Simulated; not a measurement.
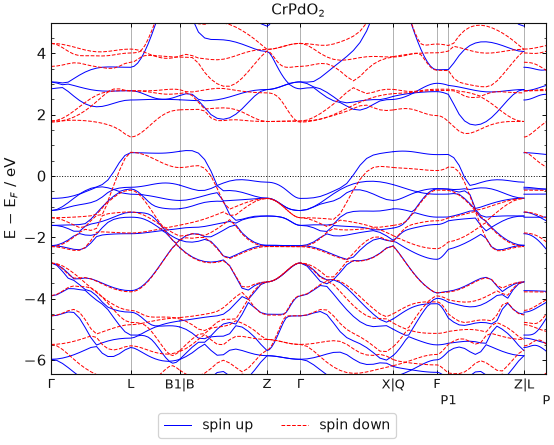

Band structure. Energies are counted from the Fermi level.

What lattice type does the k path imply?

Answer. A rhombohedral lattice: the path Γ–L–B1|B–Z–Γ–X|Q–F–P1–Z|L–P runs through the special points of its Brillouin zone.

The material is CrPdO₂, space group R-3m (No. 166), 4 atoms in the primitive cell; a = 2.944 Å, c = 18.058 Å (hexagonal axes).

revPBE, built-in PAW, collinear spin, ferromagnetic start, no spin-orbit coupling, 10×10×10 k mesh, 420 eV cutoff, Fermi-Dirac smearing of 0.05 eV.

Does this material conduct, going by its bands?

Answer. A metal: 1 spin-up and 1 spin-down bands cross the Fermi level along this path.

Which levels at F lie nearest to the Fermi level?

Answer. At F the nearest levels lie 0.42 eV below and 0.17 eV above the Fermi level.

The run ends ferromagnetic, with 2.81 μB a cell. A cell with one magnetic atom can't hold antiferromagnetic order, which such compounds often take. Semilocal functionals often make such compounds metallic where correlation or magnetic order opens a gap, which also shifts bond lengths. The PAW data sets were made with another functional. The k mesh is thin for a metal, so its Fermi level is uncertain. The cell is at 8 GPa in this functional. The cell is a database's computed one. In reduced coordinates of the cell that was run, L is (0.5, 0, 0), B1 is (0.5, 0.18, −0.18), B is (0.82, 0.5, 0.18), Z is (0.5, 0.5, 0.5), X is (0.34, 0, −0.34), Q is (0.66, 0.34, 0), F is (0.5, 0.5, 0), P1 is (0.66, 0.66, 0.18) and P is (0.82, 0.34, 0.34).

Time and hardware: the revPBE band structure behind this (4 atoms in its input) took 15 s of wall time on 2 threads of Intel Xeon Platinum 8375C (Ice Lake), with a peak memory of 0.58 GiB. The command was `dft run input.yaml --threads 2 --pin off --max-ram 5632MiB --backend cpu --events-out ev --progress --plain --runs-dir out`. The host was shared, so the time is rough. The program was a development build.
